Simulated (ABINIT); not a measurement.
WS2: optical-spectrum calculation (part 1 of 2)

The run: optical-spectrum calculation of WS2 (P-6m2, 3 atoms in the cell). Method and program: Kohn-Sham DFT of a periodic cell, LDA, PseudoDojo NC SR LDA v0.4.1 standard, no spin polarisation (ABINIT 10.8.3).

The structure derives from a Materials Project entry.

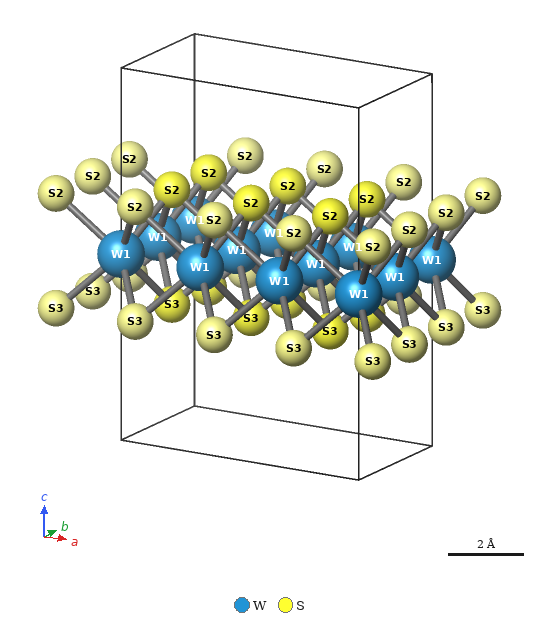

Figure 1. The structure (ball-and-stick view of the 3 × 2 repeat of the cell, with the vacuum cut short, seen slightly off an axis; neighbours outside the cell are drawn fainter; atoms are numbered from 1 in the order of the input). An atom can appear more than once, as a periodic image.

**Results in brief**

- outcome: converged
- space group (tolerance 0.01 Å): P-6m2 (187)
- electrons treated: 26
- free energy: −2670.4648 eV
- Fermi energy: −0.747 eV
- pressure: −2.22 GPa
- largest force (length of the vector): 0.431 eV/Å
- hardware: 1 thread of Intel Xeon (Sapphire Rapids), 176 GiB of memory available, shared host

**Notes**

Spin–orbit coupling is left out, which matters for W.

**Input**
```
ndtset 3

pp_dirpath "./"
pseudos "W.upf, S.upf"

acell 3*1.0
rprim
     6.0159740246     0.0000000000     0.0000000000
    -3.0079870123     5.2099863337     0.0000000000
     0.0000000000     0.0000000000    32.0319498662
ntypat 2
znucl 74 16
natom 3
typat 1 2 2
xred
            0.0            0.0            0.0
            1/3            2/3   0.0920005100
            1/3            2/3   0.9079994900

ecut 816.341587 eV

ngkpt 12 12 2
nshiftk 1
shiftk 0.0 0.0 0.5
istwfk *1

ixc 7

occopt 1

nstep 80
diemac 6.0

iomode 3
prteig 0
prtebands 0

nband1 13
tolvrs1 1.0e-12
prtden1 1
prtwf1 0
kptopt1 1

iscf2 -2
getden2 1
nband2 25
nbdbuf2 4
tolwfr2 1.0e-12
nstep2 120
prtden2 0
kptopt2 1

optdriver3 8
wfk_task3 "wfk_optics_fullbz"
getwfk3 2
nband3 21
kptopt3 1
prtevk3 1
inclvkb3 2
```

**File optic.abi**
```
&FILES
 ddkfile_1 = 'runo_DS3_1_EVK.nc',
 ddkfile_2 = 'runo_DS3_2_EVK.nc',
 ddkfile_3 = 'runo_DS3_3_EVK.nc',
 wfkfile = 'runo_DS3_WFK.nc'
/
&PARAMETERS
 broadening = 0.007350,
 domega = 0.002,
 maxomega = 0.8,
 scissor = 0.000000,
 tolerance = 0.002
/
&COMPUTATIONS
 num_lin_comp = 2,
 lin_comp = 11,33,
 num_nonlin_comp = 2,
 nonlin_comp = 333,311
/
```

Launch command:
```bash
abinit run.abi > log 2>&1
optic optic.abi > optic.log 2>&1
```

**Output**
```
.Version 10.8.3 of ABINIT
 DATASET    1 : space group P-6 m 2 (#187); Bravais hP (primitive hexag.)
================================================================================
 Values of the parameters that define the memory need for DATASET  1.
     intxc =       0    ionmov =       0      iscf =       7    lmnmax =       8
     lnmax =       8     mgfft =     160  mpssoang =       4    mqgrid =    7898
     natom =       3  nloc_mem =       1    nspden =       1   nspinor =       1
    nsppol =       1      nsym =      12    n1xccc =    2501    ntypat =       2
    occopt =       1   xclevel =       1
       mpw =        7921          nfft =      144000          nkpt =          19
================================================================================
================================================================================

 DATASET    2 : space group P-6 m 2 (#187); Bravais hP (primitive hexag.)
================================================================================
 Values of the parameters that define the memory need for DATASET  2.
     intxc =       0    ionmov =       0      iscf =      -2    lmnmax =       8
     lnmax =       8     mgfft =     160  mpssoang =       4    mqgrid =    7898
     natom =       3  nloc_mem =       1    nspden =       1   nspinor =       1
    nsppol =       1      nsym =      12    n1xccc =    2501    ntypat =       2
    occopt =       1   xclevel =       1
       mpw =        7921          nfft =      144000          nkpt =          19
================================================================================
================================================================================

 DATASET    3 : space group P-6 m 2 (#187); Bravais hP (primitive hexag.)
================================================================================
 Values of the parameters that define the memory need for DATASET  3.
     intxc =       0    ionmov =       0      iscf =       7    lmnmax =       8
     lnmax =       8     mgfft =     160  mpssoang =       4    mqgrid =    7898
     natom =       3  nloc_mem =       1    nspden =       1   nspinor =       1
    nsppol =       1      nsym =      12    n1xccc =    2501    ntypat =       2
    occopt =       1   xclevel =       1
       mpw =        7921          nfft =      144000          nkpt =          19
================================================================================
================================================================================

--------------------------------------------------------------------------------
------------- Echo of variables that govern the present computation ------------
--------------------------------------------------------------------------------
 -outvars: echo values of preprocessed input variables --------
            acell      1.0000000000E+00  1.0000000000E+00  1.0000000000E+00 Bohr
              amu      1.83850000E+02  3.20660000E+01
           diemac      6.00000000E+00
             ecut      3.00000000E+01 Hartree
           getden1          0
           getden2          1
           getden3          0
           getwfk1          0
           getwfk2          0
           getwfk3          2
             iscf1          7
             iscf2         -2
             iscf3          7
              ixc           7
           jdtset        1    2    3
         kptrlatt       12    0    0      0   12    0      0    0    2
          kptrlen      7.21916883E+01
            natom           3
            nband1         13
            nband2         25
            nband3         21
           nbdbuf1          0
           nbdbuf2          4
           nbdbuf3          0
           ndtset           3
            ngfft          30      30     160
             nkpt          19
            nstep1         80
            nstep2        120
            nstep3         80
             nsym          12
           ntypat           2
        optdriver1          0
        optdriver2          0
        optdriver3          8
           prtden1          1
           prtden2          0
           prtden3          1
        prtebands           0
           prteig           0
           prtevk1          0
           prtevk2          0
           prtevk3          1
            prtwf1          0
            prtwf2          1
            prtwf3          1
            rprim      6.0159740246E+00  0.0000000000E+00  0.0000000000E+00
                      -3.0079870123E+00  5.2099863337E+00  0.0000000000E+00
                       0.0000000000E+00  0.0000000000E+00  3.2031949866E+01
           shiftk      0.00000000E+00  0.00000000E+00  5.00000000E-01
          spgroup         187
           tolvrs1     1.00000000E-12
           tolvrs2     0.00000000E+00
           tolvrs3     0.00000000E+00
           tolwfr1     0.00000000E+00
           tolwfr2     1.00000000E-12
           tolwfr3     0.00000000E+00
            typat      1  2  2
         wfk_task1          0
         wfk_task2          0
         wfk_task3          7
           xangst      0.0000000000E+00  0.0000000000E+00  0.0000000000E+00
                       9.7761040294E-17  1.8380040234E+00  1.5594618096E+00
                       9.7761040294E-17  1.8380040234E+00  1.5391116069E+01
            xcart      0.0000000000E+00  0.0000000000E+00  0.0000000000E+00
                       1.8474159194E-16  3.4733242225E+00  2.9469557240E+00
                       1.8474159194E-16  3.4733242225E+00  2.9084994142E+01
             xred      0.0000000000E+00  0.0000000000E+00  0.0000000000E+00
                       3.3333333333E-01  6.6666666667E-01  9.2000510000E-02
                       3.3333333333E-01  6.6666666667E-01  9.0799949000E-01
            znucl       74.00000   16.00000

================================================================================

 chkinp: Checking input parameters for consistency, jdtset=   1.

 chkinp: Checking input parameters for consistency, jdtset=   2.

 chkinp: Checking input parameters for consistency, jdtset=   3.

================================================================================
== DATASET  1 ==================================================================

--- !DatasetInfo
iteration_state: {dtset: 1, }
dimensions: {natom: 3, nkpt: 19, mband: 13, nsppol: 1, nspinor: 1, nspden: 1, mpw: 7921, }
cutoff_energies: {ecut:  30.0, pawecutdg:  -1.0, }
electrons: {nelect:   2.60000000E+01, charge:   0.00000000E+00, occopt:   1.00000000E+00, tsmear:   1.00000000E-02, }
meta: {optdriver: 0, ionmov: 0, optcell: 0, iscf: 7, paral_kgb: 0, }
...

 Exchange-correlation functional for the present dataset will be:
  LDA: Perdew-Wang 92 LSD fit to Ceperley-Alder data - ixc=7
  J.P.Perdew and Y.Wang, PRB 45, 13244 (1992)

 Real(R)+Recip(G) space primitive vectors, cartesian coordinates (Bohr,Bohr^-1):
 R(1)=  6.0159740  0.0000000  0.0000000  G(1)=  0.1662241  0.0959695  0.0000000
 R(2)= -3.0079870  5.2099863  0.0000000  G(2)=  0.0000000  0.1919391  0.0000000
 R(3)=  0.0000000  0.0000000 32.0319499  G(3)=  0.0000000  0.0000000  0.0312188
 Unit cell volume ucvol=  1.0039820E+03 bohr^3
 Angles (23,13,12)=  9.00000000E+01  9.00000000E+01  1.20000000E+02 degrees

 getcut: wavevector=  0.0000  0.0000  0.0000  ngfft=  30  30 160
         ecut(hartree)=     30.000   => boxcut(ratio)=   2.02400

--- Pseudopotential description ------------------------------------------------
- pspini: atom type   1  psp file is ./W.upf
  74.00000  14.00000  180309                  znucl, zion, pspdat
12 -1012 3 -1 1380                            pspcod,pspxc,lmax,lloc,mmax
     nproj     2     2     2     2

- pspini: atom type   2  psp file is ./S.upf
  16.00000   6.00000  180309                  znucl, zion, pspdat
12 -1012 2 -1 1132                            pspcod,pspxc,lmax,lloc,mmax
     nproj     2     2     2     0

   7.42794390E+02                                ecore*ucvol(ha*bohr**3)
--------------------------------------------------------------------------------

================================================================================

--- !BeginCycle
iteration_state: {dtset: 1, }
solver: {iscf: 7, nstep: 80, nline: 4, wfoptalg: 0, }
tolerances: {tolvrs: 1.00E-12, }
...

     iter   Etot(hartree)      deltaE(h)  residm     vres2
 ETOT  1  -97.940339207936    -9.794E+01 5.801E-02 3.484E+02
 ETOT  2  -97.546571402687     3.938E-01 4.861E-03 8.082E+03
 ETOT  3  -98.090643848795    -5.441E-01 2.563E-03 6.997E+02
 ETOT  4  -98.136175962522    -4.553E-02 3.947E-04 5.630E+01
 ETOT  5  -98.137511210792    -1.335E-03 4.964E-05 2.489E+00
 ETOT  6  -98.137732664477    -2.215E-04 4.219E-06 2.493E+00
 ETOT  7  -98.137757886265    -2.522E-05 1.289E-06 1.871E-01
 ETOT  8  -98.137762232270    -4.346E-06 2.220E-07 1.783E-01
 ETOT  9  -98.137771740991    -9.509E-06 2.754E-07 3.988E-03
 ETOT 10  -98.137771795716    -5.473E-08 1.736E-09 9.285E-04
 ETOT 11  -98.137771788625     7.092E-09 1.010E-09 1.122E-04
 ETOT 12  -98.137771799353    -1.073E-08 1.498E-10 7.358E-06
 ETOT 13  -98.137771799970    -6.168E-10 1.164E-11 4.376E-07
 ETOT 14  -98.137771799977    -6.892E-12 1.584E-12 3.838E-08
 ETOT 15  -98.137771799981    -4.007E-12 3.368E-13 1.853E-09
 ETOT 16  -98.137771799979     2.387E-12 9.699E-14 3.184E-10
 ETOT 17  -98.137771799996    -1.749E-11 2.709E-14 6.624E-11
 ETOT 18  -98.137771799994     1.691E-12 9.121E-15 1.617E-11
 ETOT 19  -98.137771799996    -1.762E-12 2.332E-15 1.740E-13

 At SCF step   19       vres2   =  1.74E-13 < tolvrs=  1.00E-12 =>converged.

 Cartesian components of stress tensor (hartree/bohr^3)
  sigma(1 1)=  8.77287504E-05  sigma(3 2)=  0.00000000E+00
  sigma(2 2)=  8.77287504E-05  sigma(3 1)=  0.00000000E+00
  sigma(3 3)=  5.11613216E-05  sigma(2 1)=  0.00000000E+00
```
